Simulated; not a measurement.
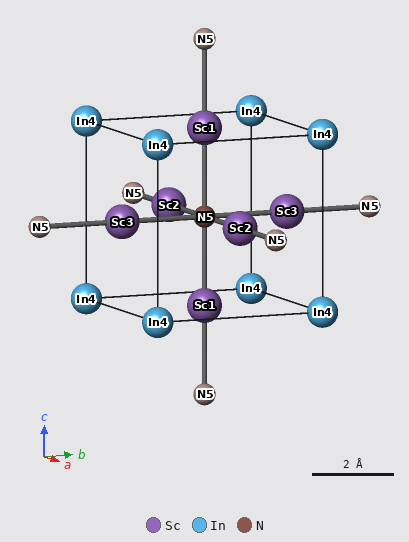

Figure 1. The structure as given in the input (ball-and-stick view of the cell of the calculation, seen slightly off an axis; neighbours outside the cell are drawn fainter; atoms are numbered from 1 in the order of the input).

**Run report: Sc$_{3}$InN, molecular dynamics**

The run: molecular dynamics of Sc$_{3}$InN (Pm-3m, 5 atoms in the cell). Method and program: DFT PBE+D4, scalar-relativistic, plane waves, PAW, no spin polarisation.

The structure derives from an entry of the Crystallography Open Database. It belongs to a series of runs on one base structure; here: input drawn at random. Figures and captions count atoms from 1; the log counts them from 0 in places.

Output:
```
Warning: md: disabling space-group detection — thermal motion breaks the input geometry's symmetry, so no spatial operation reduces the k-mesh or symmetrises the density; time reversal is kept, so that k and −k are solved as one point where they differ and the mesh holds both, and exact exchange and, on two spinor components, a DFT+U term hold to it where the run has them: on two components no moment then forms, and a state that bears one, which a typed moment (crystal.atoms[].spin; refused beside efield: under a hybrid functional) reaches, can lie lower, under hf by electronvolts; crystal.symmetry.detect: false (a key that needs symmetry detection or time reversal refuses this as the deck is read) with time_reversal: false beside it drops time reversal too
Warning: basis.ecutwfc = 180 eV is below the records' recommended 420 eV, and the density's cutoff is lower with it unless basis.ecutrho_ratio is high enough to keep the records' density cutoff: compare with a run at a higher cutoff
Warning: output.stress: scf.convergence.dr2_threshold = 1e-7 eV (the SCF's general default) is looser than the 5e-10 eV advised for a printed stress (1e-10 eV for each atom of the cell: 5). What an SCF threshold leaves in a stress goes as its square root, and in the free energy as the threshold itself, and one threshold admits the most on a small cell: of the crystals measured, under no hybrid functional and no lock of the moments, on runs that ended without the residual-converged pass, on stresses that held no estimate of that error, the worst erred by over 100 MPa in a component at 1e-7 eV an atom and by under 5 at 1e-10. Set scf.convergence.dr2_threshold to 5e-10 eV or tighter. The threshold is an SCF's pass mark: one that does not reach it within its budget of iterations ends unconverged, or closes short of it on a stop that the run arms, and scf.convergence.dr2_threshold's page says what that costs each kind of run
Engine: dft, x86_64-unknown-linux-gnu
Pseudopotentials: kind: paw
Pseudopotential: Sc, paw, valence charge 11, recommended cutoff 420 eV (normal), Sc.paw
Pseudopotential: In, paw, valence charge 13, recommended cutoff 420 eV (normal), In.paw
Pseudopotential: N, paw, valence charge 5, recommended cutoff 420 eV (normal), N.paw
Functional definition: PBE
  parameter kappa = 0.804
  parameter beta = 0.06672455060314922
  exchange = pbe_x(kappa = kappa, mu = beta*pi^2/3)
  correlation = pbe_c(beta = beta)
Crystal: 5 atoms, lattice volume = 88.014 Å³
Basis set: ecut = 180 eV, 461 PW (Γ), exchange–correlation on 40×40×40 points (8 copies of the dense FFT grid, shifted against one another)
Bands: 31, of which v1, the nominal top of the filled ones, is band 26 counted from 1 (25 counted from 0)
Symmetry: 1 space group operations
k-points: 36 of 64 (time reversal used)
Non-local potential: Sc, projectors of the file, l = 0: 3, l = 1: 2, l = 2: 3, l = 3: 1
Non-local potential: In, projectors of the file, l = 0: 2, l = 1: 2, l = 2: 2, l = 3: 2
Non-local potential: N, projectors of the file, l = 0: 2, l = 1: 2, l = 2: 1
PAW form: soft (Blöchl's): semilocal exchange-correlation on the pseudo side does not see the compensation charge
PAW one-centre angular grid: Sc, 590 points (default); XC on 64 Gauss nodes
PAW one-centre angular grid: In, 590 points (default); XC on 64 Gauss nodes
PAW one-centre angular grid: N, 110 points (default); XC on 64 Gauss nodes
Initial density: superposition of atomic densities (neutral atoms: chi_scale 0, normalization atom), corrected by the library's trained network
Initial wavefunctions: pseudopotential atomic-orbital guess
Functional: x = pbe(κ = 0.804, μ = 0.2195149727645171), c = pbe(β = 0.06672455060314922)
SCF iter   1: F=—  HF=-12362.949142 eV  |F-HF|=—  |Δ(HF+E_count)|=         —  Δρ=1.14e-1  dr2=5.85e0  ethr=1.77e-3  ⟨swp⟩=4.8  Hψ=4399  notcnv=0
preconditioner: auto → Resta (q_TF=auto, 2.491 Å⁻¹)  ε∞=6.1  [insulator: Δε(μ)=0.086 eV  Ē_g=9.124 eV  σ=0.120 eV  W_gap=0.51  n_scr=26 (ndim 8)  ℏωp=20.6 eV  f_vac=0.000  D(μ)=3.90/eV (n_scr^D=32)  ε∞_Penn≈6.1]
SCF iter   2: F=—  HF=-12360.184626 eV  |F-HF|=—  |Δ(HF+E_count)|=    2.76e0  S|Δr|=    0.00e0  Δρ=4.56e-2  dr2=7.03e-1  ethr=1.77e-3  ⟨swp⟩=2.0  Hψ=2498  notcnv=0  defer=22
preconditioner: auto → Kerker (q_TF=auto, 2.491 Å⁻¹)  [metal: Δε(μ)=0.265 eV  Ē_g=9.721 eV  σ=0.120 eV  W_gap=0.47  n_scr=26 (ndim 8)  ℏωp=20.6 eV  f_vac=0.000  D(μ)=4.40/eV (n_scr^D=32)]
SCF iter   3: F=—  HF=-12359.852074 eV  |F-HF|=—  |Δ(HF+E_count)|=   3.33e-1  S|Δr|=    0.00e0  Δρ=8.61e-3  dr2=2.74e-2  ethr=1.38e-3  ⟨swp⟩=2.4  Hψ=2073  notcnv=0  defer=22
SCF iter   4: F=—  HF=-12359.857370 eV  |F-HF|=—  |Δ(HF+E_count)|=   5.30e-3  S|Δr|=    0.00e0  Δρ=3.15e-3  dr2=8.06e-3  ethr=5.37e-5  ⟨swp⟩=2.0  Hψ=1362  notcnv=0  defer=22
SCF iter   5: F=—  HF=-12359.856074 eV  |F-HF|=—  |Δ(HF+E_count)|=   1.30e-3  S|Δr|=    0.00e0  Δρ=4.22e-4  dr2=2.06e-4  ethr=1.58e-5  ⟨swp⟩=2.0  Hψ=1369  notcnv=0  defer=22
SCF iter   6: F=—  HF=-12359.856099 eV  |F-HF|=—  |Δ(HF+E_count)|=   2.48e-5  S|Δr|=    0.00e0  Δρ=9.93e-5  dr2=1.62e-5  ethr=4.03e-7  ⟨swp⟩=2.0  Hψ=1514  notcnv=0  defer=22
SCF iter   7: F=—  HF=-12359.847999 eV  |F-HF|=—  |Δ(HF+E_count)|=   8.10e-3  S|Δr|=    0.00e0  Δρ=9.44e-5  dr2=4.65e-6  ethr=3.17e-8  ⟨swp⟩=2.0  Hψ=2045  notcnv=0  defer=22
SCF iter   8: F=—  HF=-12359.847999 eV  |F-HF|=—  |Δ(HF+E_count)|=   2.16e-8  S|Δr|=    0.00e0  Δρ=1.10e-5  dr2=1.56e-7  ethr=9.13e-9  ⟨swp⟩=2.0  Hψ=1333  notcnv=0  defer=22
SCF iter   9: F=-12359.847999 eV  HF=-12359.847999 eV  |F-HF|=4.90e-9  |Δ(HF+E_count)|=   3.23e-8  S|Δr|=    0.00e0  Δρ=2.82e-6  dr2=9.12e-9  ethr=1.96e-10  ⟨swp⟩=6.0  Hψ=3640  notcnv=0
SCF 1 converged in 9 iterations: F = -12359.847999 eV  dr2 = 9.12e-9
  greatest PAW one-centre occupation: 1.122 electrons in one spin orbital (limit 2), on the In atom at site 3 (counted from 0), in its partial waves of l = 2
md step     0: t =     0.00 fs  T =   960.0 K  F+E_penalty+E_count = -12359.84799881 eV  E_kin = 0.620448 eV  P_inst = 2.8227 GPa  (9 SCF iters)
Initial density: handed on by an earlier stage of this run
Initial wavefunctions: those handed on with the density
iter 1 solved again at ethr=2.50e-5 eV; its pass at ethr=3.10e-3 eV (dr2=1.28e-2 eV) is discarded
SCF iter   1: F=—  HF=-12359.848215 eV  |F-HF|=—  |Δ(HF+E_count)|=         —  Δρ=6.17e-3  dr2=1.26e-2  ethr=2.50e-5  ⟨swp⟩=1.4  Hψ=4814  notcnv=0
preconditioner: auto → Kerker (q_TF=auto, 2.491 Å⁻¹)  [metal: Δε(μ)=0.267 eV  Ē_g=9.967 eV  σ=0.120 eV  W_gap=0.45  n_scr=26 (ndim 8)  ℏωp=20.6 eV  f_vac=0.000  D(μ)=4.37/eV (n_scr^D=32)]
SCF iter   2: F=—  HF=-12359.847347 eV  |F-HF|=—  |Δ(HF+E_count)|=   8.68e-4  S|Δr|=    0.00e0  Δρ=3.16e-3  dr2=3.65e-3  ethr=2.47e-5  ⟨swp⟩=1.9  Hψ=1180  notcnv=0
SCF iter   3: F=—  HF=-12359.847325 eV  |F-HF|=—  |Δ(HF+E_count)|=   2.20e-5  S|Δr|=    0.00e0  Δρ=2.77e-4  dr2=1.28e-4  ethr=7.16e-6  ⟨swp⟩=2.0  Hψ=1529  notcnv=0
SCF iter   4: F=—  HF=-12359.847301 eV  |F-HF|=—  |Δ(HF+E_count)|=   2.38e-5  S|Δr|=    0.00e0  Δρ=1.20e-4  dr2=1.99e-5  ethr=2.50e-7  ⟨swp⟩=2.0  Hψ=1445  notcnv=0
SCF iter   5: F=—  HF=-12359.840051 eV  |F-HF|=—  |Δ(HF+E_count)|=   7.25e-3  S|Δr|=    0.00e0  Δρ=8.87e-5  dr2=5.50e-6  ethr=3.91e-8  ⟨swp⟩=2.0  Hψ=2039  notcnv=0
SCF iter   6: F=—  HF=-12359.840051 eV  |F-HF|=—  |Δ(HF+E_count)|=   4.39e-7  S|Δr|=    0.00e0  Δρ=3.23e-5  dr2=6.42e-7  ethr=1.08e-8  ⟨swp⟩=2.0  Hψ=1351  notcnv=0
SCF iter   7: F=-12359.840051 eV  HF=-12359.840051 eV  |F-HF|=3.44e-9  |Δ(HF+E_count)|=   4.48e-8  S|Δr|=    0.00e0  Δρ=3.90e-6  dr2=1.38e-8  ethr=1.96e-10  ⟨swp⟩=4.6  Hψ=3534  notcnv=0
SCF 2 converged in 7 iterations: F = -12359.840051 eV  dr2 = 1.38e-8
md step     1: t =     2.00 fs  T =  1026.9 K  F+E_penalty+E_count = -12359.84005084 eV  E_kin = 0.663660 eV  P_inst = 2.8646 GPa  (7 SCF iters, 3 dispersion substeps)
iter 1 solved again at ethr=2.63e-5 eV; its pass at ethr=3.10e-3 eV (dr2=1.34e-2 eV) is discarded
SCF iter   1: F=—  HF=-12359.821403 eV  |F-HF|=—  |Δ(HF+E_count)|=         —  Δρ=6.21e-3  dr2=1.33e-2  ethr=2.63e-5  ⟨swp⟩=1.4  Hψ=4767  notcnv=0
preconditioner: auto → Kerker (q_TF=auto, 2.491 Å⁻¹)  [metal: Δε(μ)=0.253 eV  Ē_g=9.964 eV  σ=0.120 eV  W_gap=0.44  n_scr=26 (ndim 8)  ℏωp=20.6 eV  f_vac=0.000  D(μ)=4.38/eV (n_scr^D=32)]
SCF iter   2: F=—  HF=-12359.820401 eV  |F-HF|=—  |Δ(HF+E_count)|=   1.00e-3  S|Δr|=    0.00e0  Δρ=3.18e-3  dr2=3.89e-3  ethr=2.60e-5  ⟨swp⟩=1.9  Hψ=1179  notcnv=0
SCF iter   3: F=—  HF=-12359.820318 eV  |F-HF|=—  |Δ(HF+E_count)|=   8.23e-5  S|Δr|=    0.00e0  Δρ=2.99e-4  dr2=1.52e-4  ethr=7.63e-6  ⟨swp⟩=2.0  Hψ=1558  notcnv=0
SCF iter   4: F=—  HF=-12359.820289 eV  |F-HF|=—  |Δ(HF+E_count)|=   2.91e-5  S|Δr|=    0.00e0  Δρ=1.45e-4  dr2=2.87e-5  ethr=2.97e-7  ⟨swp⟩=2.0  Hψ=1451  notcnv=0
SCF iter   5: F=—  HF=-12359.815273 eV  |F-HF|=—  |Δ(HF+E_count)|=   5.02e-3  S|Δr|=    0.00e0  Δρ=9.06e-5  dr2=5.27e-6  ethr=5.62e-8  ⟨swp⟩=2.0  Hψ=2039  notcnv=0
SCF iter   6: F=—  HF=-12359.815272 eV  |F-HF|=—  |Δ(HF+E_count)|=   3.71e-7  S|Δr|=    0.00e0  Δρ=2.52e-5  dr2=3.71e-7  ethr=1.03e-8  ⟨swp⟩=2.0  Hψ=1403  notcnv=0
SCF iter   7: F=-12359.815273 eV  HF=-12359.815273 eV  |F-HF|=6.86e-9  |Δ(HF+E_count)|=   4.49e-8  S|Δr|=    0.00e0  Δρ=4.46e-6  dr2=2.08e-8  ethr=1.96e-10  ⟨swp⟩=4.4  Hψ=3237  notcnv=0
SCF 3 converged in 7 iterations: F = -12359.815273 eV  dr2 = 2.08e-8
md step     2: t =     4.00 fs  T =  1030.9 K  F+E_penalty+E_count = -12359.81527252 eV  E_kin = 0.666256 eV  P_inst = 2.8289 GPa  (7 SCF iters, 3 dispersion substeps)
iter 1 solved again at ethr=2.58e-5 eV; its pass at ethr=3.10e-3 eV (dr2=1.31e-2 eV) is discarded
SCF iter   1: F=—  HF=-12359.777880 eV  |F-HF|=—  |Δ(HF+E_count)|=         —  Δρ=6.12e-3  dr2=1.30e-2  ethr=2.58e-5  ⟨swp⟩=1.3  Hψ=4750  notcnv=0
preconditioner: auto → Kerker (q_TF=auto, 2.491 Å⁻¹)  [metal: Δε(μ)=0.233 eV  Ē_g=9.960 eV  σ=0.120 eV  W_gap=0.43  n_scr=26 (ndim 8)  ℏωp=20.6 eV  f_vac=0.000  D(μ)=4.38/eV (n_scr^D=32)]
SCF iter   2: F=—  HF=-12359.776919 eV  |F-HF|=—  |Δ(HF+E_count)|=   9.60e-4  S|Δr|=    0.00e0  Δρ=3.13e-3  dr2=3.79e-3  ethr=2.54e-5  ⟨swp⟩=1.9  Hψ=1209  notcnv=0
SCF iter   3: F=—  HF=-12359.776847 eV  |F-HF|=—  |Δ(HF+E_count)|=   7.28e-5  S|Δr|=    0.00e0  Δρ=3.14e-4  dr2=1.64e-4  ethr=7.44e-6  ⟨swp⟩=2.0  Hψ=1538  notcnv=0
SCF iter   4: F=—  HF=-12359.776816 eV  |F-HF|=—  |Δ(HF+E_count)|=   3.10e-5  S|Δr|=    0.00e0  Δρ=1.44e-4  dr2=3.01e-5  ethr=3.22e-7  ⟨swp⟩=2.0  Hψ=1446  notcnv=0
SCF iter   5: F=—  HF=-12359.774825 eV  |F-HF|=—  |Δ(HF+E_count)|=   1.99e-3  S|Δr|=    0.00e0  Δρ=9.21e-5  dr2=4.89e-6  ethr=5.90e-8  ⟨swp⟩=2.0  Hψ=2039  notcnv=0
SCF iter   6: F=—  HF=-12359.774825 eV  |F-HF|=—  |Δ(HF+E_count)|=   2.56e-7  S|Δr|=    0.00e0  Δρ=2.14e-5  dr2=2.68e-7  ethr=9.60e-9  ⟨swp⟩=2.0  Hψ=1446  notcnv=0
SCF iter   7: F=-12359.774825 eV  HF=-12359.774825 eV  |F-HF|=8.97e-9  |Δ(HF+E_count)|=   3.60e-8  S|Δr|=    0.00e0  Δρ=4.88e-6  dr2=2.55e-8  ethr=1.96e-10  ⟨swp⟩=3.9  Hψ=3164  notcnv=0
SCF 4 converged in 7 iterations: F = -12359.774825 eV  dr2 = 2.55e-8
md step     3: t =     6.00 fs  T =   945.2 K  F+E_penalty+E_count = -12359.77482518 eV  E_kin = 0.610907 eV  P_inst = 2.6912 GPa  (7 SCF iters, 3 dispersion substeps)
```

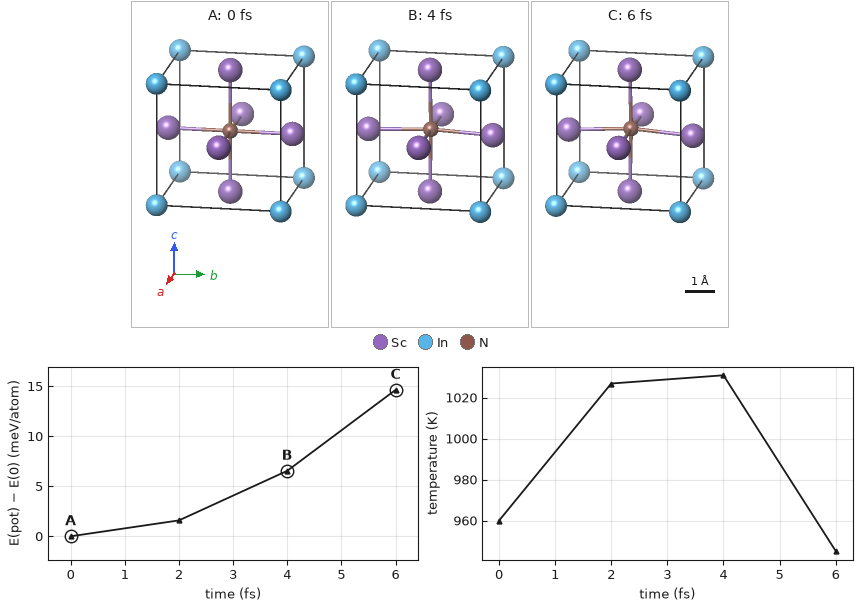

Figure 2. Frames of the molecular dynamics (ball-and-stick, simulation cell, seen slightly off an axis) above the curves, on which the letters mark them. The trajectory kept here has 4 frames over 6 fs. The temperature starts at 960 K, ranges from 945 to 1031 K and averages 988 K over the second half. The potential energy ends 14.6 meV/atom above its first value. With the common drift removed, the root-mean-square displacement is 0.06 Å, and N5 has moved furthest (0.09 Å).

```
SCF converged after 7 iterations
Stability not checked: this state was not tested for a lower state beside it, because cold or Methfessel-Paxton smearing, or corrected tetrahedra, fill the levels in a way that the test cannot read (fill_not_monotonic; see scf.lower_state_search)
Free energy (F): -12359.774825 eV
Harris-Foulkes:  -12359.774825 eV  (|F-HF|=8.97e-9)
Internal energy: -12359.764446 eV  (E = F + TS)
E sigma→0 (E₀):  -12359.771366 eV
Entropy (-TS):   -0.010379 eV (-2.076 meV/atom)
Fermi energy:    12.392482 eV
--- Per-component energies (eV) ---
  E_band       = -428.059595
  E_kinetic    = 1237.950782
  E_local      = -3340.095507  (includes V_loc(G=0)·N_el)
  E_nonlocal   = 572.098998
  E_hartree    = 1168.112945
  E_xc         = -612.520689
  E_vxc        = -593.891219  (∫ρ·V_xc dr)
  E_paw        = -7112.246486  (= ΣΔE_a)
  E_vpaw       = -640.355643  (= ΣTr[D̂ρ^β])
  E_aug_tail   = 0.006011  (compensation charges beyond the density's cutoff)
  E_ewald      = -4271.366070
  E_disp       = -1.704431  (pairwise vdW)
  E_smearing   = -0.010379  (= −TS)
  E_closure    = -0.000000  (closes the sum)
  Σ components = -12359.774825   (vs F -12359.774825, Δ=0.00e0)
--- Forces (eV/Å), atoms counted from 1 ---
  atom   1  Sc    -0.20592419     0.20487922     0.10658458
  atom   2  Sc     0.15575523     0.14491296     0.25503480
  atom   3  Sc    -0.22387151    -0.26898841     0.58937535
  atom   4  In    -0.04253036     0.02689397    -0.00465441
  atom   5  N      0.31833304    -0.11019784    -0.94582845
  max |Σ_I F_I| component: 2.50e-3 eV/Å
--- Stress (GPa, compression-positive) ---
        1.889000      -0.013807       0.034325
       -0.013807       1.754196       0.008545
        0.034325       0.008545       2.206215
  P = ⅓ Tr σ = 1.9498 GPa (19.498 kbar)
--- Band table (eV; the first three rows and the last of 36) ---
  k-point 0: bands = ["-38.6232", "-38.5413", "-38.5316", "-16.4932", "-16.4823", "-16.4816", "-16.4413", "-16.4328", "-16.4314", "-16.0700", "-16.0625", "-16.0609", "-3.5729", "-3.0232", "-3.0228", "-3.0226", "-2.8318", "-2.8312", "4.9029", "9.4444", "9.4745", "9.5044", "11.6028", "11.6075", "11.8307", "11.8687", "11.8964", "14.0705", "14.1170", "14.1277", "15.0362"]
  k-point 1: bands = ["-38.6195", "-38.5453", "-38.5404", "-16.6104", "-16.5643", "-16.4967", "-16.4847", "-16.4639", "-16.4588", "-16.3713", "-16.3205", "-16.3120", "-3.4601", "-3.4595", "-3.3848", "-3.3489", "-3.2857", "-3.0945", "5.2485", "8.4948", "9.2176", "9.2412", "10.3992", "11.5983", "11.6117", "11.8570", "11.9606", "13.4257", "13.9857", "13.9938", "14.6089"]
  k-point 2: bands = ["-38.6048", "-38.5589", "-38.5397", "-16.5622", "-16.4814", "-16.4741", "-16.4429", "-16.4252", "-16.4199", "-16.3634", "-16.3527", "-16.3463", "-3.3846", "-3.3839", "-3.2978", "-3.1566", "-3.1334", "-3.0924", "5.6456", "8.1521", "8.8094", "9.0605", "9.0786", "11.4587", "11.4634", "12.0704", "12.6891", "13.6570", "14.3698", "14.4994", "14.5564"]
  k-point 35: bands = ["-38.5749", "-38.5657", "-38.5580", "-16.7976", "-16.5396", "-16.5355", "-16.5304", "-16.3105", "-16.3044", "-16.3035", "-16.2437", "-16.2344", "-3.5650", "-3.5644", "-2.9743", "-2.9740", "-2.9733", "-2.3142", "6.6081", "7.1218", "7.1284", "7.1380", "11.1155", "11.1194", "11.1249", "13.0926", "13.1293", "13.1449", "13.5290", "13.5330", "13.5357"]
--- MD trajectory: 3 steps, t = 0.0 → 6.0 fs ---
  final state: T = 945.2 K   F+E_penalty+E_count = -12359.77482518 eV   E_kin = 0.610907 eV
```

Trajectory as extended XYZ (Å, eV, eV/Å), 4 frames, from step=0 to step=3:
```
5
Lattice="4.4482 0.0000 0.0000 0.0000 4.4482 0.0000 0.0000 0.0000 4.4482" Properties=species:S:1:pos:R:3:forces:R:3 step=0 time_fs=0.0 energy=-12359.84800 temperature=960.0 pressure_GPa=2.82
Sc    2.2241    2.2241    0.0000    0.0000   0.0000   0.0000
Sc    0.0000    2.2241    2.2241    0.0000   0.0000   0.0000
Sc    2.2241    0.0000    2.2241    0.0000   0.0000   0.0000
In    0.0000    0.0000    0.0000    0.0000   0.0000   0.0000
N     2.2241    2.2241    2.2241    0.0000   0.0000   0.0000
5
Lattice="4.4482 0.0000 0.0000 0.0000 4.4482 0.0000 0.0000 0.0000 4.4482" Properties=species:S:1:pos:R:3:forces:R:3 step=1 time_fs=2.0 energy=-12359.84005 temperature=1026.9 pressure_GPa=2.86
Sc    2.2250    2.2209    0.0093   -0.0691   0.0736   0.0310
Sc   -0.0102    2.2243    2.2235    0.0438   0.0485   0.0747
Sc    2.2253    0.0098    2.2073   -0.0719  -0.1203   0.1963
In    0.0047   -0.0052   -0.0025   -0.0102   0.0074  -0.0019
N     2.2078    2.2320    2.2535    0.1092  -0.0104  -0.3025
5
Lattice="4.4482 0.0000 0.0000 0.0000 4.4482 0.0000 0.0000 0.0000 4.4482" Properties=species:S:1:pos:R:3:forces:R:3 step=2 time_fs=4.0 energy=-12359.81527 temperature=1030.9 pressure_GPa=2.83
Sc    2.2258    2.2162    0.0173   -0.1420   0.1435   0.0694
Sc   -0.0218    2.2231    2.2199    0.1118   0.0949   0.1642
Sc    2.2259    0.0174    2.1891   -0.1450  -0.2111   0.3963
In    0.0092   -0.0108   -0.0052   -0.0229   0.0159  -0.0042
N     2.1918    2.2400    2.2829    0.2008  -0.0454  -0.6277
5
Lattice="4.4482 0.0000 0.0000 0.0000 4.4482 0.0000 0.0000 0.0000 4.4482" Properties=species:S:1:pos:R:3:forces:R:3 step=3 time_fs=6.0 energy=-12359.77483 temperature=945.2 pressure_GPa=2.69
Sc    2.2252    2.2114    0.0244   -0.2059   0.2049   0.1066
Sc   -0.0336    2.2207    2.2155    0.1558   0.1449   0.2550
Sc    2.2266    0.0237    2.1713   -0.2239  -0.2690   0.5894
In    0.0141   -0.0159   -0.0070   -0.0425   0.0269  -0.0047
N     2.1735    2.2492    2.3101    0.3183  -0.1102  -0.9458
```

This output came from the following input.

Input file:
```yaml
crystal:
  lattice:
    - [4.4482, 0.0, 0.0]
    - [0.0, 4.4482, 0.0]
    - [0.0, 0.0, 4.4482]
  atoms:
    - { symbol: Sc, position: [0.5, 0.5, 0.0] }
    - { symbol: Sc, position: [0.0, 0.5, 0.5] }
    - { symbol: Sc, position: [0.5, 0.0, 0.5] }
    - { symbol: In, position: [0.0, 0.0, 0.0] }
    - { symbol: "N", position: [0.5, 0.5, 0.5] }
basis:
  ecutwfc: 180
kpoints:
  mp_grid: { grid: [4, 4, 4] }
hamiltonian:
  xc: pbe
  dispersion: d4
scf:
  occupations: { method: cold, width: 0.12 }
output:
  forces: true
  stress: true
  eigenvalues: true
md:
  timestep: 2.0
  n_steps: 3
  ensemble: nvt_langevin
  temperature: 1200
  initial_velocities: maxwell_boltzmann
  seed: 14
```

Launched with:
```bash
dft run input.yaml --threads 1 --pin off --max-ram 1331MiB --backend cpu --events-out ev --progress --plain --runs-dir out
```

Key numbers:

| quantity | value |
| --- | --- |
| outcome | finished |
| mean temperature over the second half | 988 K |
| trajectory | 3 steps, 6 fs |
| ensemble | nvt_langevin |
| temperature in the input | 1200 K |
| time step | 2.0 fs |
| space group of the start (tolerance 0.01 Å) | Pm-3m (221) |
| electrons treated | 51 |
| potential energy (free energy of the electrons) (last step) | −12359.7748 eV |
| Fermi energy (last step) | 12.392 eV |
| gap on the k-point mesh (last step) | none (metallic) |
| pressure (without the kinetic term) (last step) | 1.95 GPa |
| largest force (length of the vector) (last step) | 1.004 eV/Å |
| hardware | 1 thread of an x86-64 CPU, shared host |
| wall time | 32 s |
| peak memory | 0.36 GiB |

The program warns: the cutoff is below the recommended one; the SCF threshold is looser than advised for the printed stress. The cell holds an odd number of electrons but the run has no spin polarisation. So short a trajectory is not equilibrated. The logged temperature at the start can lie below the typed one, since it is counted over all degrees of freedom.
